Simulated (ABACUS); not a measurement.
## Geometry relaxation of MgO (part 2 of 3)

Continued. System: MgO (2 atoms in the cell). Method: Kohn-Sham DFT of a periodic cell, PBE, PseudoDojo NC SR 0.4.1 PBE standard, no spin polarisation (ABACUS 3.10.1); cutoff 1360.57 eV, 10×10×10 k-mesh, fermi-dirac of 0.05 eV. The structure derives from a Materials Project entry.

Geometry of the input (Å; fractional positions):
```
0.0000  2.0970  2.0970
2.0970  0.0000  2.0970
2.0970  2.0970  0.0000
Mg 0.0000  0.0000  0.0000
O  0.5000  0.5000  0.5000
```

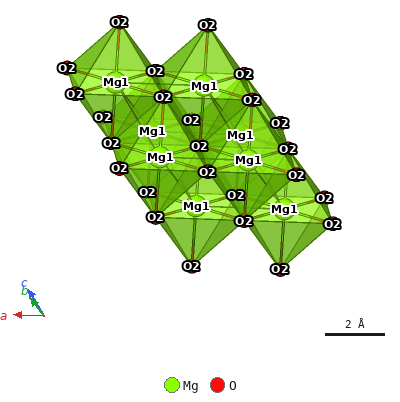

Fig. 1: The geometry at step 1 of the log (polyhedral view of the cell of the calculation, seen at an oblique angle; polyhedra are completed across the faces of the cell; atoms are numbered from 1 in the order of the input).

## Log, continued
```
----------------------------------------------------------
 E_KohnSham     -152.0872979075      -2069.2538449657
 E_Harris       -152.0891052384      -2069.2784349640
 E_Fermi        0.7867314522         10.7040305459
----------------------------------------------------------

 LCAO ALGORITHM --------------- ION=   1  ELEC=   6--------------------------------

 Density error is 6.26878092651e-05
----------------------------------------------------------
     Energy           Rydberg                 eV
----------------------------------------------------------
 E_KohnSham     -152.0872982002      -2069.2538489485
 E_Harris       -152.0873016785      -2069.2538962731
 E_Fermi        0.7867663453         10.7045052910
----------------------------------------------------------

 LCAO ALGORITHM --------------- ION=   1  ELEC=   7--------------------------------

 Density error is 6.31575281962e-07
----------------------------------------------------------
     Energy           Rydberg                 eV
----------------------------------------------------------
 E_KohnSham     -152.0872982058      -2069.2538490241
 E_Harris       -152.0873048530      -2069.2539394643
 E_Fermi        0.7867581332         10.7043935598
----------------------------------------------------------

 LCAO ALGORITHM --------------- ION=   1  ELEC=   8--------------------------------

 Density error is 1.0237448409e-07
----------------------------------------------------------
     Energy           Rydberg                 eV
----------------------------------------------------------
 E_KohnSham     -152.0872982058      -2069.2538490241
 E_Harris       -152.0872957432      -2069.2538155181
 E_Fermi        0.7867580285         10.7043921343
----------------------------------------------------------

 LCAO ALGORITHM --------------- ION=   1  ELEC=   9--------------------------------

 Density error is 8.78782475773e-09
----------------------------------------------------------
     Energy           Rydberg                 eV
----------------------------------------------------------
 E_KohnSham     -152.0872982058      -2069.2538490241
 E_KS(sigma->0) -152.0872982058      -2069.2538490241
 E_Harris       -152.0872979439      -2069.2538454611
 E_band         -21.4339276692       -291.6235468210
 E_one_elec     -73.6961044174       -1002.6869404800
 E_Hartree      41.2999874346        561.9151564389
 E_xc           -24.5164155924       -333.5629465923
 E_Ewald        -95.1747656306       -1294.9191183907
 E_entropy(-TS) 0.0000000000         0.0000000000
 E_descf        0.0000000000         0.0000000000
 E_exx          0.0000000000         0.0000000000
 E_Fermi        0.7867580528         10.7043924648
----------------------------------------------------------

 charge density convergence is achieved
 final etot is -2069.253849 eV
 EFERMI = 10.704392465 eV

 STATE ENERGY(eV) AND OCCUPATIONS    NSPIN == 1
[... levels at 47 further k points ...]

 correction force for each atom along direction 1 is -3.13110e-14
 correction force for each atom along direction 2 is -2.88338e-15
 correction force for each atom along direction 3 is -6.80800e-14
------------------------------------------------------------------------------------------
 TOTAL-FORCE (eV/Angstrom)
------------------------------------------------------------------------------------------
                       Mg1         0.0000000000         0.0000000000         0.0000000000
                        O1         0.0000000000         0.0000000000         0.0000000000
------------------------------------------------------------------------------------------

----------------------------------------------------------------
 TOTAL-STRESS (KBAR)
----------------------------------------------------------------
        77.0803390772        -0.0000000000        -0.0000000000
         0.0000000000        77.0803390772        -0.0000000000
         0.0000000000        -0.0000000000        77.0803390772
----------------------------------------------------------------
 TOTAL-PRESSURE: 77.080339 KBAR

 Largest gradient in force is 0.000000 eV/A.
 Threshold is 0.005000 eV/A.

 Largest gradient in stress is 77.080339 kbar.
 Threshold is 0.200000 kbar.

 Relaxation is not converged yet!
DIRECT COORDINATES
    atom                   x                   y                   z     mag                  vx                  vy                  vz
taud_Mg1            0.0000000000        0.0000000000        0.0000000000  0.0000        0.0000000000        0.0000000000        0.0000000000
taud_O1            0.5000000000        0.5000000000        0.5000000000  0.0000        0.0000000000        0.0000000000        0.0000000000

                          Volume (Bohr^3) = 132.925204
                             Volume (A^3) = 19.697460

 Lattice vectors: (Cartesian coordinate: in unit of a_0)
            +0.000000           +2.143517           +2.143517
            +2.143517           -0.000000           +2.143517
            +2.143517           +2.143517           +0.000000
 Reciprocal vectors: (Cartesian coordinate: in unit of 2 pi/a_0)
            -0.233262           +0.233262           +0.233262
            +0.233262           -0.233262           +0.233262
            +0.233262           +0.233262           -0.233262

 -------------------------------------------
 STEP OF RELAXATION : 2
 -------------------------------------------

[... set-up of the moved cell ...]

 LCAO ALGORITHM --------------- ION=   2  ELEC=   1--------------------------------

 Density error is 0.001246758663
----------------------------------------------------------
     Energy           Rydberg                 eV
----------------------------------------------------------
 E_KohnSham     -152.0885906779      -2069.2714340087
 E_Harris       -152.1263728159      -2069.7854863679
 E_Fermi        0.7126825728         9.6965438553
----------------------------------------------------------

[... 5 further cycles ...]
 LCAO ALGORITHM --------------- ION=   2  ELEC=   7--------------------------------

 Density error is 0.000000002073
----------------------------------------------------------
     Energy           Rydberg                 eV
----------------------------------------------------------
 E_KohnSham     -152.0885925251      -2069.2714591414
 E_KS(sigma->0) -152.0885925251      -2069.2714591414
 E_Harris       -152.0885924934      -2069.2714587099
 E_band         -22.4220519253       -305.0676670356
 E_one_elec     -76.8872906436       -1046.1052565351
 E_Hartree      42.3551353031        576.2711796830
 E_xc           -24.4470170916       -332.6187315492
 E_Ewald        -93.1094200930       -1266.8186507401
 E_entropy(-TS) 0.0000000000         0.0000000000
 E_descf        0.0000000000         0.0000000000
 E_exx          0.0000000000         0.0000000000
 E_Fermi        0.7114719437         9.6800724021
----------------------------------------------------------

 charge density convergence is achieved
 final etot is -2069.27145914145 eV
 EFERMI = 9.68007240205 eV

 STATE ENERGY(eV) AND OCCUPATIONS    NSPIN == 1
[... levels at 47 further k points ...]

 correction force for each atom along direction 1 is 0.000000
 correction force for each atom along direction 2 is -0.000000
 correction force for each atom along direction 3 is -0.000000
------------------------------------------------------------------------------------------
 TOTAL-FORCE (eV/Angstrom)
------------------------------------------------------------------------------------------
                       Mg1         0.0000000000         0.0000000000         0.0000000000
                        O1         0.0000000000         0.0000000000         0.0000000000
------------------------------------------------------------------------------------------

----------------------------------------------------------------
 TOTAL-STRESS (KBAR)
----------------------------------------------------------------
       -26.2905039478         0.0000000000         0.0000000000
         0.0000000000       -26.2905039478         0.0000000000
        -0.0000000000        -0.0000000000       -26.2905039478
----------------------------------------------------------------
 TOTAL-PRESSURE: -26.290504 KBAR

 Largest gradient in force is 0.000000 eV/A.
 Threshold is 0.005000 eV/A.

 Largest gradient in stress is 26.290504 kbar.
 Threshold is 0.200000 kbar.

 Relaxation is not converged yet!
DIRECT COORDINATES
    atom                   x                   y                   z     mag                  vx                  vy                  vz
taud_Mg1            0.0000000000        0.0000000000        0.0000000000  0.0000        0.0000000000        0.0000000000        0.0000000000
taud_O1            0.5000000000        0.5000000000        0.5000000000  0.0000        0.0000000000        0.0000000000        0.0000000000

                          Volume (Bohr^3) = 130.477812
                             Volume (A^3) = 19.334794

 Lattice vectors: (Cartesian coordinate: in unit of a_0)
            +0.000000           +2.130280           +2.130280
            +2.130280           -0.000000           +2.130280
            +2.130280           +2.130280           -0.000000
 Reciprocal vectors: (Cartesian coordinate: in unit of 2 pi/a_0)
            -0.234711           +0.234711           +0.234711
            +0.234711           -0.234711           +0.234711
            +0.234711           +0.234711           -0.234711

 -------------------------------------------
 STEP OF RELAXATION : 3
 -------------------------------------------

[... set-up of the moved cell ...]

 LCAO ALGORITHM --------------- ION=   3  ELEC=   1--------------------------------

 Density error is 0.001609679277
----------------------------------------------------------
     Energy           Rydberg                 eV
----------------------------------------------------------
 E_KohnSham     -152.0888129641      -2069.2744583682
 E_Harris       -152.0405604030      -2068.6179485938
 E_Fermi        0.7363643939         10.0187515611
----------------------------------------------------------

[... 5 further cycles ...]
 LCAO ALGORITHM --------------- ION=   3  ELEC=   7--------------------------------

 Density error is 0.000000004876
----------------------------------------------------------
     Energy           Rydberg                 eV
----------------------------------------------------------
 E_KohnSham     -152.0888161947      -2069.2745023221
 E_KS(sigma->0) -152.0888161947      -2069.2745023221
 E_Harris       -152.0888161930      -2069.2745022998
 E_band         -22.1480792190       -301.3400771339
 E_one_elec     -75.9918908041       -1033.9227167300
 E_Hartree      42.0572308931        572.2179822479
 E_xc           -24.4661827745       -332.8794940422
 E_Ewald        -93.6879735092       -1274.6902737979
 E_entropy(-TS) 0.0000000000         0.0000000000
 E_descf        0.0000000000         0.0000000000
 E_exx          0.0000000000         0.0000000000
 E_Fermi        0.7376005665         10.0355705522
----------------------------------------------------------

 charge density convergence is achieved
 final etot is -2069.27450232209 eV
 EFERMI = 10.03557055224 eV

 STATE ENERGY(eV) AND OCCUPATIONS    NSPIN == 1
 1/47 kpoint (Cartesian) = 0.00000 0.00000 0.00000 (520 pws)
       1     -64.935596       0.002000
       2     -31.681842       0.002000
       3     -31.681842       0.002000
       4     -31.681842       0.002000
       5      -9.305129       0.002000
       6       7.766582       0.002000
       7       7.766582       0.002000
       8       7.766582       0.002000
       9      12.175155       0.000000
      10      26.261177       0.000000
      11      26.261177       0.000000
      12      26.261177       0.000000

 2/47 kpoint (Cartesian) = 0.02347 0.02347 0.02347 (526 pws)
       1     -64.934905       0.016000
       2     -31.688918       0.016000
       3     -31.682590       0.016000
       4     -31.682590       0.016000
       5      -9.201737       0.016000
       6       7.114431       0.016000
       7       7.703434       0.016000
       8       7.703434       0.016000
       9      12.813050       0.000000
      10      24.792693       0.000000
      11      26.233641       0.000000
      12      26.233641       0.000000

 3/47 kpoint (Cartesian) = 0.04694 0.04694 0.04694 (528 pws)
       1     -64.933097       0.016000
       2     -31.707373       0.016000
       3     -31.684554       0.016000
       4     -31.684554       0.016000
       5      -8.919604       0.016000
       6       5.809548       0.016000
       7       7.543046       0.016000
       8       7.543046       0.016000
       9      14.021746       0.000000
      10      22.285806       0.000000
      11      25.542154       0.000000
      12      25.542154       0.000000

 4/47 kpoint (Cartesian) = 0.07041 0.07041 0.07041 (526 pws)
       1     -64.930862       0.016000
       2     -31.730047       0.016000
       3     -31.686985       0.016000
       4     -31.686985       0.016000
       5      -8.539767       0.016000
       6       4.522687       0.016000
       7       7.353845       0.016000
       8       7.353845       0.016000
       9      14.987920       0.000000
      10      20.472285       0.000000
      11      24.592827       0.000000
      12      24.592827       0.000000

 5/47 kpoint (Cartesian) = 0.09388 0.09388 0.09388 (525 pws)
       1     -64.929054       0.016000
       2     -31.748285       0.016000
       3     -31.688957       0.016000
       4     -31.688957       0.016000
       5      -8.200741       0.016000
       6       3.593011       0.016000
       7       7.207387       0.016000
       8       7.207387       0.016000
       9      15.384348       0.000000
      10      20.007480       0.000000
      11      23.962205       0.000000
      12      23.962205       0.000000

 6/47 kpoint (Cartesian) = 0.11736 0.11736 0.11736 (526 pws)
       1     -64.928363       0.008000
       2     -31.755227       0.008000
       3     -31.689710       0.008000
       4     -31.689710       0.008000
       5      -8.062186       0.008000
       6       3.250627       0.008000
       7       7.152888       0.008000
       8       7.152888       0.008000
       9      15.445133       0.000000
      10      20.030798       0.000000
      11      23.748800       0.000000
      12      23.748800       0.000000

[... levels at 41 further k points ...]

 correction force for each atom along direction 1 is 0.000000
 correction force for each atom along direction 2 is -0.000000
 correction force for each atom along direction 3 is 0.000000
------------------------------------------------------------------------------------------
 TOTAL-FORCE (eV/Angstrom)
------------------------------------------------------------------------------------------
                       Mg1         0.0000000000         0.0000000000         0.0000000000
                        O1         0.0000000000         0.0000000000         0.0000000000
------------------------------------------------------------------------------------------

----------------------------------------------------------------
 TOTAL-STRESS (KBAR)
----------------------------------------------------------------
         0.1155409435         0.0000000000         0.0000000000
         0.0000000000         0.1155409435         0.0000000000
         0.0000000000         0.0000000000         0.1155409435
----------------------------------------------------------------
 TOTAL-PRESSURE: 0.115541 KBAR

 Largest gradient in force is 0.000000 eV/A.
 Threshold is 0.005000 eV/A.

 Largest gradient in stress is 0.115541 kbar.
 Threshold is 0.200000 kbar.

 Relaxation is converged!

 --------------------------------------------
 !FINAL_ETOT_IS -2069.2745023220936673 eV
 --------------------------------------------
```

## File mulliken.txt
```
 2
CALCULATE THE MULLIkEN ANALYSIS FOR EACH ATOM
 Total charge:	16
Decomposed Mulliken populations
0                             Zeta of Mg              Spin 1
s                                      0              1.9990
s                                      1              0.2566
s                                      2             -0.0169
SUM OVER M+Zeta                                       2.2387

pz                                     0              1.9978
px                                     0              1.9985
py                                     0              1.9982
SUM OVER M                                            5.9945
pz                                     1              0.2494
px                                     1              0.2313
py                                     1              0.0725
SUM OVER M                                            0.5532
SUM OVER M+Zeta                                       6.5477

dz^2                                   0              0.0321
dxz                                    0              0.0082
dyz                                    0              0.0137
dx^2-y^2                               0              0.0228
dxy                                    0              0.0117
SUM OVER M                                            0.0885
SUM OVER M+Zeta                                       0.0885

SUM OVER M+Zeta+L                                     8.8748

Total Charge on atom:                 Mg              8.8748


1                              Zeta of O              Spin 1
s                                      0              1.9927
s                                      1             -0.0557
SUM OVER M+Zeta                                       1.9370

pz                                     0              1.6477
px                                     0              1.7178
py                                     0              1.8120
SUM OVER M                                            5.1774
pz                                     1              0.0070
px                                     1              0.0008
py                                     1             -0.0036
SUM OVER M                                            0.0041
SUM OVER M+Zeta                                       5.1816

dz^2                                   0              0.0020
dxz                                    0             -0.0002
dyz                                    0              0.0013
dx^2-y^2                               0              0.0012
dxy                                    0              0.0023
SUM OVER M                                            0.0067
SUM OVER M+Zeta                                       0.0067

SUM OVER M+Zeta+L                                     7.1252

Total Charge on atom:                  O              7.1252
```

## Trajectory as extended XYZ (Å, eV, eV/Å), 3 frames, from step=0 to step=2
```
2
Lattice="0.0000 2.0970 2.0970 2.0970 0.0000 2.0970 2.0970 2.0970 0.0000" Properties=species:S:1:pos:R:3:forces:R:3 step=0 energy=-2069.25385 pressure_GPa=7.71
Mg    0.0000    0.0000    0.0000    0.0000   0.0000   0.0000
O     2.0970    2.0970    2.0970    0.0000   0.0000   0.0000
2
Lattice="0.0000 2.1435 2.1435 2.1435 -0.0000 2.1435 2.1435 2.1435 0.0000" Properties=species:S:1:pos:R:3:forces:R:3 step=1 energy=-2069.27146 pressure_GPa=-2.63
Mg    0.0000    0.0000    0.0000    0.0000   0.0000   0.0000
O     2.1435    2.1435    2.1435    0.0000   0.0000   0.0000
2
Lattice="0.0000 2.1303 2.1303 2.1303 -0.0000 2.1303 2.1303 2.1303 -0.0000" Properties=species:S:1:pos:R:3:forces:R:3 step=2 energy=-2069.27450 pressure_GPa=0.01
Mg    0.0000    0.0000    0.0000    0.0000   0.0000   0.0000
O     2.1303    2.1303    2.1303    0.0000   0.0000   0.0000
```

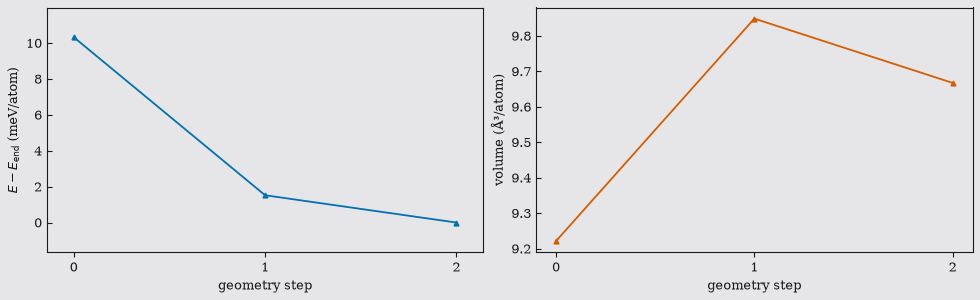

Fig. 2: Progress of the relaxation, step by step (steps are counted from 0).

Run time: the PBE cell relaxation behind this (2 atoms in its input) took 6.2 s of wall time on 4 MPI ranks of AMD EPYC 9R45 (Zen 5). The host was shared, so the time is rough.
